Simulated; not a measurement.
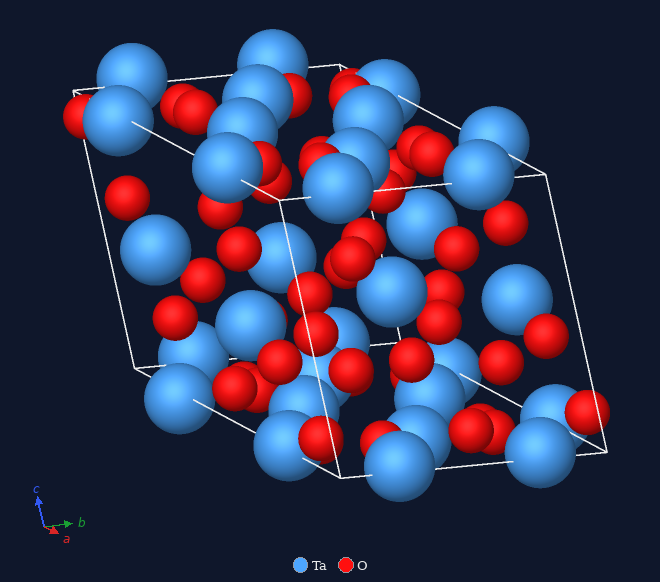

The crystal in a spheres-only representation, seen slightly off an axis. Lines trace the edges of the conventional unit cell.

Ta2O5, space group Cm (No. 8), a = 12.65 Å, b = 6.99 Å, c = 7.15 Å, α = 90.00°, β = 121.84°, γ = 90.00°.

Results below were computed with DFT r2SCAN, scalar-relativistic, plane waves, PAW; the settings were a cutoff energy of 500 eV, k-points about 0.27 Å⁻¹ apart, Gaussian smearing of 0.02 eV, no spin polarisation.

Classify it as metallic or gapped, with the value.

Answer. An insulator at this level, with a gap of 3.66 eV on the k-mesh (the true edges may lie between mesh points, so the gap can be somewhat smaller).

The model was built from a structure listed in the Materials Project. The geometry is the end of a relaxation with DFT r2SCAN, scalar-relativistic, plane waves, PAW.

The r2SCAN cell relaxation behind this (21 atoms in its input) took 9.6 min of wall time on 4 threads of Intel Xeon at 2.5 GHz (Skylake/Cascade Lake), with a peak memory of 1.9 GiB. The host was shared, and the program was a development build.
